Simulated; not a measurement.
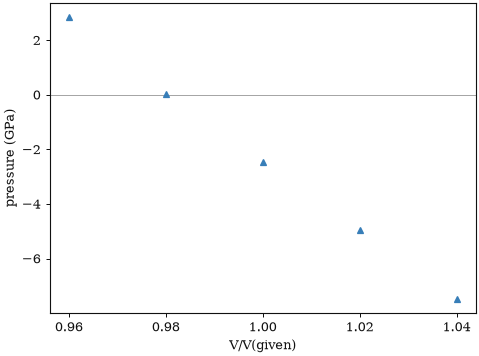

Plotted: pressure against V/V(given) for Fe, space group P-1 (No. 2).

Cell as given: a = 2.415 Å, b = 2.647 Å, c = 4.273 Å, α = 89.96°, β = 89.90°, γ = 63.01°; 2 atoms.

Calculation: periodic Kohn-Sham DFT of a crystal at fixed atoms, scaled to the stated factor times the given cell; pressure positive in compression. Level: PBE, collinear spin. The state reached is ferromagnetic.

| setting | value |
| --- | --- |
| method | frozen-core PAW |
| relativity | scalar |
| k mesh | 19×17×10 |
| occupations | Fermi–Dirac |
| smearing width | 0.05 eV |
| wave cutoff | 420 eV |
| PAW set | soft_2 |

V(given) is 12.17 Å³/atom.

The numbers behind the figure:

```tsv
V/V(given)	pressure (GPa)
0.96	2.9
0.98	0.0
1.00	-2.5
1.02	-5.0
1.04	-7.5
```

Limits of the calculation: no gap: field gradients move with the k mesh; the moment on Fe can depend on the start; the atomic fractions, and in a volume scan the shape, are frozen while scaling, which makes layered, chain and framework solids too stiff.

Time and hardware: 5 timed runs behind this (inputs of 2 atoms) needed 64 to 98 s of wall time each (median 72 s), on one thread of Intel Xeon 6975P-C (Granite Rapids). The hosts were shared, so the times are rough. The program was a development build.
